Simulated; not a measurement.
System: BaTiO₃.

Input file:

```
crystal:
  lattice:
    - [0.0, 2.8905577535, -2.9158992878]
    - [-3.9723905816, 0.0, 0.0]
    - [0.0, 8.849219784, 8.9237013634]
  atoms:
    - { symbol: Ba, position: [0.9879234262, 0.0, 0.9023995175] }
    - { symbol: Ba, position: [0.9882707077, 0.0, 0.2489950948] }
    - { symbol: Ba, position: [0.988097067, 0.0, 0.5756973061] }
    - { symbol: Ti, position: [0.4721456607, 0.5, 0.0909395225] }
    - { symbol: Ti, position: [0.4719720199, 0.5, 0.4176417339] }
    - { symbol: Ti, position: [0.4717983791, 0.5, 0.7443439452] }
    - { symbol: O, position: [0.5126723229, 1.0, 0.077701671] }
    - { symbol: O, position: [0.5124986821, 1.0, 0.4044038823] }
    - { symbol: O, position: [0.5123250414, 1.0, 0.7311060937] }
    - { symbol: O, position: [0.0235890246, 0.5, 0.0796212513] }
    - { symbol: O, position: [0.0234153838, 0.5, 0.4063234626] }
    - { symbol: O, position: [0.023241743, 0.5, 0.733025674] }
    - { symbol: O, position: [0.5067117713, 0.5, 0.2374859327] }
    - { symbol: O, position: [0.5065381305, 0.5, 0.5641881441] }
    - { symbol: O, position: [0.5063644898, 0.5, 0.8908903554] }
basis:
  ecutwfc: 420
kpoints:
  mp_grid: { grid: [7, 7, 3] }
hamiltonian:
  xc: pbe
scf:
  occupations: { method: gaussian, width: 0.05 }
output:
  forces: true
  stress: true
  eigenvalues: true
  write_density: true
  write_potential: true
  elf: true
  volumetric_format: npy
```

Launched as:

```sh
dft run input.yaml --threads 2 --pin off --max-ram 5120MiB --backend cpu --events-out ev --progress --plain --runs-dir out
```

Below, planes, directions and counts refer to the conventional cell (a = 4.11 Å, b = 3.97 Å, c = 12.57 Å, α = 90.00°, β = 90.49°, γ = 90.00°).

Space group Pm; not relaxed (largest force 0.6 eV/Å); computed without spin polarisation.

The calculation used DFT PBE, scalar-relativistic, plane waves, PAW.

Predict the valence pseudo-density and electron localisation function between the atoms.

Ti–O (2.00 Å): the density is about 0.63 e/Å³ at the midpoint; the ELF peaks at about 0.85 in the valence shell of O, 0.6 Å from its nucleus, and is about 0.20 at the midpoint (no shared electron pair shows on this line).

Metal or insulator at this level of theory?

It is gapped, with a Kohn–Sham gap of 2.3 eV on the k-point mesh, an upper bound to the gap of this method.

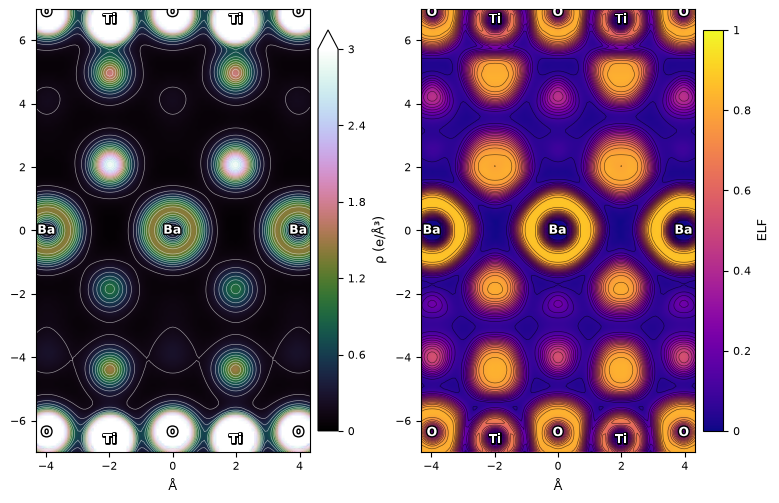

Computed valence pseudo-density and electron localisation function on the (101) plane of the conventional cell, in this order. Atoms just off the plane (O, 0.5 Å away) can leave unmarked features too.

The density is the valence pseudo-density of a PAW calculation; it isn't the true density close to the nuclei.

Cost: the PBE single point behind this (15 atoms in its input) took 77 s of wall time on 2 threads of Intel Xeon at 2.5 GHz (Skylake/Cascade Lake), with a peak memory of 0.81 GiB. The host was shared, so the time is rough. The program was a development build.
